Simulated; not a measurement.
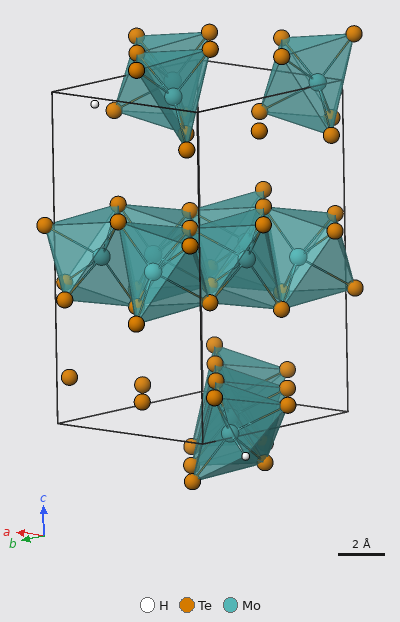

The input geometry (polyhedral view of the cell of the calculation, seen at an oblique angle; polyhedra are completed across the faces of the cell). An atom can appear more than once, as a periodic image.

Single-point calculation of Mo12Te23H (part 1 of 2)

The run: single-point calculation of Mo12Te23H (defect cell, 36 atoms in the cell). Method and program: DFT PBE, scalar-relativistic, plane waves, PAW, spin-polarised.

The structure derives from a Materials Project entry.

The program's output
```
Engine: dft, aarch64-unknown-linux-gnu
Pseudopotentials: kind: paw
Pseudopotential: H, paw, valence charge 1, recommended cutoff 420 eV (normal), H.paw
Pseudopotential: Te, paw, valence charge 16, recommended cutoff 420 eV (normal), Te.paw
Pseudopotential: Mo, paw, valence charge 14, recommended cutoff 420 eV (normal), Mo.paw
Functional definition: PBE
  parameter kappa = 0.804
  parameter beta = 0.06672455060314922
  exchange = pbe_x(kappa = kappa, mu = beta*pi^2/3)
  correlation = pbe_c(beta = beta)
Crystal: 36 atoms, lattice volume = 988.345 Å³
Basis set: ecut = 420 eV, 19287 PW (Γ), exchange–correlation on 100×128×200 points (8 copies of the dense FFT grid, shifted against one another)
Bands: 323, of which v1, the nominal top of the filled ones, is band 269 counted from 1 (268 counted from 0)
Symmetry: 1 space group operations
Space group: P1 (ITA 1), of the structure as read, at distance tolerance 1.0e-4 Å
Magnetic group: BNS 1.1 (UNI 1), of the structure as read, at distance tolerance 1.0e-4 Å
k-points: 2
Non-local potential: H, projectors of the file, l = 0: 2, l = 1: 1
Non-local potential: Te, projectors of the file, l = 0: 2, l = 1: 2, l = 2: 2, l = 3: 2
Non-local potential: Mo, projectors of the file, l = 0: 3, l = 1: 2, l = 2: 2, l = 3: 1
PAW form: soft (Blöchl's): semilocal exchange-correlation on the pseudo side does not see the compensation charge
PAW one-centre angular grid: H, 110 points (default); XC on 64 Gauss nodes
PAW one-centre angular grid: Te, 590 points (default); XC on 64 Gauss nodes
PAW one-centre angular grid: Mo, 590 points (default); XC on 64 Gauss nodes
Starting moments: Σ|m| = 0.8 μB on 4 of 36 sites
Initial wavefunctions: pseudopotential atomic-orbital guess
Functional: x = pbe(κ = 0.804, μ = 0.2195149727645171), c = pbe(β = 0.06672455060314922)
SCF iter   1: F=—  HF=-220044.509158 eV  |F-HF|=—  |Δ(HF+E_count)|=         —  Δρ=2.44e-2 (↑2.44e-2 ↓2.39e-2)  dr2=2.87e1  dr2_m=3.43e-2  M=0.000 μB ∫|m|=0.181 μB  β_m=0.30  ethr=3.10e-3  ⟨swp⟩=6.0  Hψ=4634  notcnv=0  defer=20
Mixer restart at iter 1: flushing history
preconditioner: auto → Resta (q_TF=auto, 2.465 Å⁻¹)  ε∞=6.7  [insulator: Δε(μ)=0.399 eV  Ē_g=7.215 eV  σ=0.050 eV  W_gap=1.00  n_scr=248 (ndim 8)  ℏωp=17.2 eV  f_vac=0.067  D(μ)=0.00/eV (n_scr^D=0)  ε∞_Penn≈6.7]
spin=Collinear: Resta preconditioning applied to the charge; magnetization (m = ρ↑ − ρ↓) channel mixes plain (no charge-response kernel on spin).
SCF iter   2: F=—  HF=-220039.287435 eV  |F-HF|=—  |Δ(HF+E_count)|=    5.22e0  Δρ=1.48e-2 (↑1.48e-2 ↓1.45e-2)  dr2=1.26e1  dr2_m=1.87e-2  M=0.000 μB ∫|m|=0.147 μB  β_m=0.47  ethr=3.10e-3  ⟨swp⟩=2.0  Hψ=1655  notcnv=0  defer=185
SCF iter   3: F=—  HF=-220036.317202 eV  |F-HF|=—  |Δ(HF+E_count)|=    2.97e0  Δρ=7.29e-3 (↑7.21e-3 ↓7.29e-3)  dr2=2.77e0  dr2_m=4.28e-3  M=0.000 μB ∫|m|=0.087 μB  β_m=0.59  ethr=2.34e-3  ⟨swp⟩=2.0  Hψ=1655  notcnv=0  defer=185
SCF iter   4: F=—  HF=-220035.774759 eV  |F-HF|=—  |Δ(HF+E_count)|=   5.42e-1  Δρ=2.85e-3 (↑2.85e-3 ↓2.79e-3)  dr2=8.46e-1  dr2_m=2.01e-4  M=-0.000 μB ∫|m|=0.036 μB  β_m=0.56  ethr=5.16e-4  ⟨swp⟩=2.2  Hψ=2081  notcnv=0  defer=188
SCF iter   5: F=—  HF=-220035.721892 eV  |F-HF|=—  |Δ(HF+E_count)|=   5.29e-2  Δρ=1.44e-3 (↑1.44e-3 ↓1.43e-3)  dr2=1.90e-1  dr2_m=5.56e-5  M=-0.000 μB ∫|m|=0.023 μB  β_m=0.57  ethr=1.58e-4  ⟨swp⟩=2.0  Hψ=1478  notcnv=0  defer=188
SCF iter   6: F=—  HF=-220035.717284 eV  |F-HF|=—  |Δ(HF+E_count)|=   4.61e-3  Δρ=7.60e-4 (↑7.60e-4 ↓7.54e-4)  dr2=5.91e-2  dr2_m=1.09e-5  M=-0.000 μB ∫|m|=0.013 μB  β_m=0.58  ethr=3.54e-5  ⟨swp⟩=2.0  Hψ=1456  notcnv=0  defer=188
SCF iter   7: F=—  HF=-220035.718550 eV  |F-HF|=—  |Δ(HF+E_count)|=   1.27e-3  Δρ=4.48e-4 (↑4.48e-4 ↓4.44e-4)  dr2=2.08e-2  dr2_m=2.79e-6  M=-0.000 μB ∫|m|=0.008 μB  β_m=0.61  ethr=1.10e-5  ⟨swp⟩=2.0  Hψ=1802  notcnv=0  defer=188
SCF iter   8: F=—  HF=-220035.721589 eV  |F-HF|=—  |Δ(HF+E_count)|=   3.04e-3  Δρ=2.00e-4 (↑2.00e-4 ↓1.98e-4)  dr2=4.33e-3  dr2_m=5.28e-7  M=-0.000 μB ∫|m|=0.004 μB  β_m=0.78  ethr=3.88e-6  ⟨swp⟩=1.0  Hψ=1292  notcnv=0  defer=188
SCF iter   9: F=—  HF=-220035.724043 eV  |F-HF|=—  |Δ(HF+E_count)|=   2.45e-3  Δρ=1.83e-4 (↑1.83e-4 ↓1.83e-4)  dr2=4.67e-3  dr2_m=4.77e-8  M=-0.000 μB ∫|m|=0.001 μB  β_m=0.58  ethr=8.07e-7  ⟨swp⟩=2.0  Hψ=1700  notcnv=0  defer=188
SCF iter  10: F=—  HF=-220035.724019 eV  |F-HF|=—  |Δ(HF+E_count)|=   2.38e-5  Δρ=4.11e-5 (↑4.11e-5 ↓4.07e-5)  dr2=1.89e-4  dr2_m=7.97e-8  M=0.000 μB ∫|m|=0.001 μB  β_m=0.71  ethr=8.07e-7  ⟨swp⟩=2.0  Hψ=1380  notcnv=0  defer=188
SCF iter  11: F=—  HF=-220035.724189 eV  |F-HF|=—  |Δ(HF+E_count)|=   1.70e-4  Δρ=2.62e-5 (↑2.62e-5 ↓2.61e-5)  dr2=9.42e-5  dr2_m=1.88e-8  M=0.000 μB ∫|m|=0.000 μB  β_m=0.79  ethr=3.52e-8  ⟨swp⟩=2.0  Hψ=1619  notcnv=0  defer=188
SCF iter  12: F=—  HF=-220035.724256 eV  |F-HF|=—  |Δ(HF+E_count)|=   6.73e-5  Δρ=3.10e-5 (↑3.10e-5 ↓3.10e-5)  dr2=1.23e-4  dr2_m=1.94e-9  M=0.000 μB ∫|m|=0.000 μB  β_m=0.79  ethr=1.75e-8  ⟨swp⟩=2.0  Hψ=1622  notcnv=0  defer=188
SCF iter  13: F=—  HF=-220035.724270 eV  |F-HF|=—  |Δ(HF+E_count)|=   1.43e-5  Δρ=1.72e-5 (↑1.72e-5 ↓1.72e-5)  dr2=3.79e-5  dr2_m=7.57e-10  M=0.000 μB ∫|m|=0.000 μB  β_m=0.71  ethr=1.75e-8  ⟨swp⟩=2.0  Hψ=1614  notcnv=0  defer=188
SCF iter  14: F=—  HF=-220035.724274 eV  |F-HF|=—  |Δ(HF+E_count)|=   3.83e-6  Δρ=1.03e-5 (↑1.03e-5 ↓1.02e-5)  dr2=1.21e-5  dr2_m=6.97e-10  M=0.000 μB ∫|m|=0.000 μB  β_m=0.65  ethr=7.06e-9  ⟨swp⟩=2.0  Hψ=1608  notcnv=0  defer=188
SCF iter  15: F=—  HF=-220035.724276 eV  |F-HF|=—  |Δ(HF+E_count)|=   1.92e-6  Δρ=5.49e-6 (↑5.41e-6 ↓5.49e-6)  dr2=3.51e-6  dr2_m=5.06e-10  M=0.000 μB ∫|m|=0.000 μB  β_m=0.62  ethr=2.25e-9  ⟨swp⟩=2.0  Hψ=1606  notcnv=0  defer=188
SCF iter  16: F=—  HF=-220035.724277 eV  |F-HF|=—  |Δ(HF+E_count)|=   9.34e-7  Δρ=3.21e-6 (↑3.21e-6 ↓3.19e-6)  dr2=1.12e-6  dr2_m=3.20e-10  M=0.000 μB ∫|m|=0.000 μB  β_m=0.61  ethr=6.54e-10  ⟨swp⟩=2.0  Hψ=1614  notcnv=0  defer=188
SCF iter  17: F=—  HF=-220035.724278 eV  |F-HF|=—  |Δ(HF+E_count)|=   5.16e-7  Δρ=1.57e-6 (↑1.57e-6 ↓1.57e-6)  dr2=2.69e-7  dr2_m=9.81e-11  M=0.000 μB ∫|m|=0.000 μB  β_m=0.65  ethr=2.08e-10  ⟨swp⟩=2.0  Hψ=1620  notcnv=0  defer=188
SCF iter  18: F=—  HF=-220035.724278 eV  |F-HF|=—  |Δ(HF+E_count)|=   1.80e-7  Δρ=1.47e-6 (↑1.47e-6 ↓1.45e-6)  dr2=2.49e-7  dr2_m=2.05e-11  M=0.000 μB ∫|m|=0.000 μB  β_m=0.56  ethr=5.00e-11  ⟨swp⟩=2.0  Hψ=1776  notcnv=0  defer=188
SCF iter  19: F=-220035.724278 eV  HF=-220035.724278 eV  |F-HF|=1.69e-9  |Δ(HF+E_count)|=   2.11e-8  Δρ=5.55e-7 (↑5.55e-7 ↓5.51e-7)  dr2=2.96e-8  dr2_m=4.88e-12  M=-0.000 μB ∫|m|=0.000 μB  ethr=1.86e-11  ⟨swp⟩=11.0  Hψ=6304  notcnv=0
SCF 1 converged in 19 iterations: F = -220035.724278 eV  dr2 = 2.96e-8
  greatest PAW one-centre occupation: 0.998 electrons in one spin orbital (limit 2), on the Mo atom at site 24 (counted from 0), in its partial waves of l = 0
```

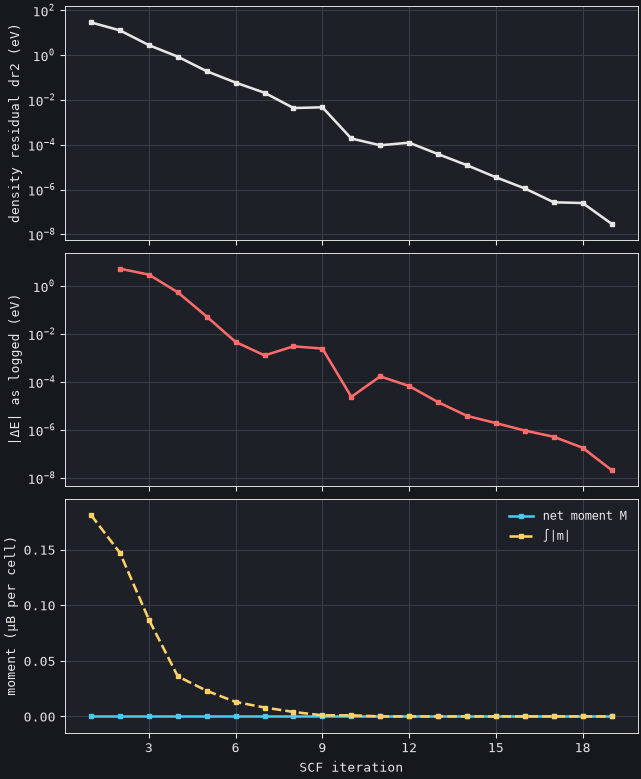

Convergence of the self-consistent field: density residual dr2, size of the energy change and magnetic moment against the SCF iteration. The residual falls almost steadily, with no more than small rises. The net moment stays at 0.0 μB per cell, and ∫|m| falls to zero.

```
WARN: the starting moments were not kept: the SCF closed with an absolute magnetisation of 9.4e-6 μB, where they sum to 0.8 μB in size (4 sites). That is at most 0.1 of that sum. Measured as dr2_m measures the in/out step, that magnetisation stands 2.1e-12 eV from none, at or under the dr2_threshold of 1.0e-7 eV: it is no larger than a step whose dr2_m would equal this threshold. The system may hold no moment; this SCF shows only that its start led to no more than that. To try another start: raise the starting moments (crystal.atoms[].spin, magnetization.per_species, magnetization.initial_magnetization, or on a non-collinear deck that types none of these the spinor_matrix: blocks that start its atoms; where the total moment is fixed, keep their sum and leave initial_magnetization as it is; typed ones take the place of any that the run laid by itself, positive ones on a crystal's lanthanoids without a Hubbard term where scf.initial_density.shell_occupations: [] is typed) or, if the notice of its spin-set hold's release reads "site moments contracting" or "site moments show no strong build", lengthen the hold (scf.mixing.spin_hold: { on: { confirm: 4 } }). Each may lead to a state that holds a moment. A second SCF, from the converged charge density, with the starting moments and any scf.initial_density.shell_occupations laid on it anew, would have followed, and was not run: the deck does not ask for one (magnetization.retry_lost_moments is false, the default). To let it run, set magnetization.retry_lost_moments: true and run the deck again, where that key's refused combinations let it; where memory then withholds it, that run's warning says so.
SCF converged after 19 iterations
Magnetization: -0.0000 μB (268.5000 up, 268.5000 down)
Absolute magnetization: 0.0000 μB (∫|ρ↑−ρ↓|, with the PAW one-centre terms)
Spin contamination: 0.0000 ħ² per cell (⟨S²⟩ above its minimum at these occupations)
Per-site moments (μB) at R_I (Å): [(4.1196823971248475e-7, 0.8102432164180579), (-1.7370705043511675e-7, 1.1587189928817252), (-2.670733224499267e-7, 1.1478754581279857), (-1.2832547012748316e-7, 1.1623289932543817), (-6.713954327237041e-8, 1.1596180588962135), (-1.4889453505907842e-7, 1.1604486632161108), (-9.791344208200798e-8, 1.1166871248095143), (-1.085955741426711e-7, 1.1147399982746757), (-5.433493534219905e-8, 1.1179330026028975), (-8.090796762551685e-8, 1.1115426477564605), (-1.5839757841299838e-7, 1.1014489453072827), (-6.351651884569727e-8, 1.1112547860109212), (1.028763492996461e-9, 1.116489503418546), (-5.012082748975688e-9, 1.1146245589022479), (-4.257985951147555e-9, 1.1174456340756675), (4.137081575442569e-9, 1.116880172930514), (-3.682280547464718e-9, 1.115534589592245), (5.817558149400523e-9, 1.1167765239508294), (-2.2144808373359006e-9, 1.1706004274781532), (-6.138421562431587e-9, 1.1683542004207577), (-6.7928571050071045e-9, 1.1711207816100655), (-9.08635288427132e-9, 1.1701551309548135), (-6.1397252717794744e-9, 1.1685574827075744), (-3.081717397619543e-9, 1.1671492524096716), (6.868299095902057e-7, 1.1014489453072827), (-9.203682078838957e-7, 1.1112547860109212), (4.379801105883581e-7, 1.1115426477564605), (-7.711854990269137e-9, 0.8102432164180579), (8.399988812560464e-7, 1.1241852714094542), (4.560026112575092e-7, 0.8310484799041972), (-4.4858498603087886e-8, 1.116880172930514), (-1.8665318695058495e-8, 1.115534589592245), (-2.7450249081217226e-8, 1.1167765239508294), (-1.8949554540393595e-8, 1.1174456340756675), (7.515123025563923e-9, 1.116489503418546), (2.9419110344475034e-8, 1.1146245589022479)]
Free energy (F): -220035.724278 eV
Harris-Foulkes:  -220035.724278 eV  (|F-HF|=1.69e-9)
Internal energy: -220035.724270 eV  (E = F + TS)
E sigma→0 (E₀):  -220035.724274 eV
Entropy (-TS):   -0.000008 eV (-0.000 meV/atom)
Fermi energy:    10.787548 eV
--- Per-component energies (eV) ---
  E_band       = -7705.575912
  E_kinetic    = 9454.526319
  E_local      = -53711.978920  (includes V_loc(G=0)·N_el)
  E_nonlocal   = -5411.114560
  E_hartree    = 28795.384632
  E_xc         = -5065.672440
  E_vxc        = -5150.049227  (∫ρ·V_xc dr)
  E_paw        = -145657.375678  (= ΣΔE_a)
  E_vpaw       = -10477.716793  (= ΣTr[D̂ρ^β])
  E_aug_tail   = -0.004807  (compensation charges beyond the density's cutoff)
  E_ewald      = -48439.488816
  E_smearing   = -0.000008  (= −TS)
  E_closure    = -0.000000  (closes the sum)
  Σ components = -220035.724278   (vs F -220035.724278, Δ=0.00e0)
--- Forces (eV/Å), atoms counted from 1 ---
  atom   1  H     -0.01776860    -0.02892375     0.00296216
  atom   2  Te     0.00483098     0.00005045     0.00379169
  atom   3  Te    -0.00286906     0.01778844     0.00512816
  atom   4  Te    -0.01549125    -0.00156690    -0.00601648
  atom   5  Te    -0.00313927    -0.01208568     0.00353234
  atom   6  Te     0.02700105     0.00029687     0.00194980
  atom   7  Te     0.00210836    -0.01180105    -0.00408623
  atom   8  Te     0.00517502    -0.00133488     0.00060807
  atom   9  Te    -0.00520545     0.01135456     0.00315435
  atom  10  Te    -0.00510419    -0.00491856    -0.00625055
  atom  11  Te    -0.00146700    -0.01154098     0.01615961
  atom  12  Te     0.00930289     0.01830431    -0.00591841
  atom  13  Te     0.00271868     0.00073816     0.00038495
  atom  14  Te     0.00245777     0.00057168    -0.00004342
  atom  15  Te     0.00204486     0.00042169     0.00018400
  atom  16  Te    -0.00284974    -0.00091422     0.00072601
  atom  17  Te    -0.00229890    -0.00005773     0.00014789
  atom  18  Te    -0.00140540     0.00116959    -0.00049326
  atom  19  Te     0.00056050     0.00073488     0.00240903
  atom  20  Te     0.00108841     0.00000337    -0.00047672
  atom  21  Te     0.00106577    -0.00049723     0.00048378
  atom  22  Te    -0.00131830    -0.00094217     0.00112000
  atom  23  Te    -0.00130667     0.00058548     0.00202123
  atom  24  Te    -0.00097301     0.00002551     0.00039300
  atom  25  Mo     0.01693150     0.01592877    -0.01260071
  atom  26  Mo    -0.00629055    -0.00592626    -0.00320132
  atom  27  Mo    -0.00375829     0.00294685    -0.00541135
  atom  28  Mo    -0.00837538    -0.00489420    -0.00452081
  atom  29  Mo     0.00034356    -0.00375891     0.00387771
  atom  30  Mo     0.00037078     0.01901613     0.00243164
  atom  31  Mo     0.00310255    -0.00101939     0.00113113
  atom  32  Mo     0.00171825     0.00089192     0.00008346
  atom  33  Mo     0.00226832     0.00023993    -0.00085702
  atom  34  Mo    -0.00103097     0.00067053     0.00251320
  atom  35  Mo     0.00022191    -0.00035227    -0.00180976
  atom  36  Mo    -0.00273456    -0.00120782    -0.00349459
  max |Σ_I F_I| component: 7.54e-5 eV/Å
--- Band table (eV) ---
  k-point 0 ↑: bands = ["-50.5589", "-50.4933", "-50.4741", "-50.4732", "-50.4421", "-50.4410", "-50.4292", "-50.4015", "-50.3719", "-50.3666", ... 113 levels left out ..., "-25.8491", "-25.8452", "-25.8301", "-25.8285", "-24.8217", "-24.7525", "-24.7521", "-24.7470", "-24.7454", "-24.7278", "-24.7254", "-24.6613", "-24.6579", "-24.6331", "-24.6185", "-24.5998", "-24.5982", "-24.5682", "-24.5557", "-24.5541", "-24.5214", "-24.5201", "-24.4865", "-24.4861", "-24.4490", "-24.4370", "-24.4340", "-24.4210", "-24.3978",
      "-24.3970", "-24.3949", "-24.3730", "-24.3282", "-24.3207", "-24.3163", "-24.3144", "-24.2930", "-24.2770", "-24.2121", "-24.1782", "-2.1810", "-1.9121", "-1.2676", "-1.0257", "-0.8523", "-0.8387", "-0.7060", "-0.6176", "-0.4724", "-0.4600", "-0.4424", "-0.3559", "-0.3427", "-0.3293", "-0.3115", "-0.3060", "-0.1960", "-0.1831", "-0.1319", "0.1256", "0.1451", "0.1561", "0.2844", "5.0140", "5.1051", "5.3075", "5.5592", "5.5619", "5.5774",
      "5.7797", "5.8251", "5.9638", "6.0149", "6.0255", "6.1704", "6.1990", "6.2212", "6.2555", "6.2654", "6.4047", "6.4866", "6.5362", "6.5989", "6.6266", "6.6648", "6.7102", "6.7399", "6.7643", "7.0117", "7.0795", "7.1680", "7.2193", "7.2541", "7.3775", "7.4970", "7.5664", "7.5763", "7.6260", "7.7115", "7.7160", "7.7758", "7.8110", "7.8329", "7.8797", "8.1457", "8.2177", "8.2385", "8.3041", "8.3243",
      "8.3710", "8.3725", "8.4003", "8.4493", "8.6509", "8.7730", "8.8373", "8.8641", "8.8762", "8.8884", "8.9279", "8.9813", "9.0130", "9.0469", "9.1064", "9.2170", "9.2631", "9.2793", "9.2960", "9.3341", "9.3732", "9.4382", "9.4671", "9.5055", "9.5211", "9.5833", "9.6784", "9.6948", "9.7197", "9.8970", "9.9493", "10.0330", "10.1222", "10.2230", "10.3847", "10.6446", "11.0715", "11.1629", "11.1820", "11.2096",
      "11.3325", "11.3700", "11.4425", "11.5178", "11.6220", "11.6286", "11.7175", "11.7990", "11.8255", "11.9789", "11.9951", "12.0280", "12.0891", "12.1606", "12.2313", "12.2841", "12.3487", "12.4431", "12.4724", "12.5762", "12.6927", "12.7481", "12.7591", "12.8666", "12.8814", "12.9172", "13.0081", "13.0223", "13.0748", "13.1230", "13.3792", "13.4254", "13.5675", "13.6135", "13.6500", "13.6665", "13.7056", "13.7601", "13.8024", "13.8312",
      "13.8685", "13.9086", "14.0429", "14.0915", "15.0393", "15.3404", "15.3961", "15.5607", "15.6189", "15.7065", "15.7892"]
```

The run behind this (36 atoms in its input) took 74 s on 8 threads of Arm Neoverse V2, with a peak memory of 4.8 GiB. Command: `dft run input.yaml --threads 8 --pin off --max-ram 16384MiB --backend cpu --events-out ev --progress --plain --runs-dir out`. The host was shared, so the time is rough. The program was a development build.
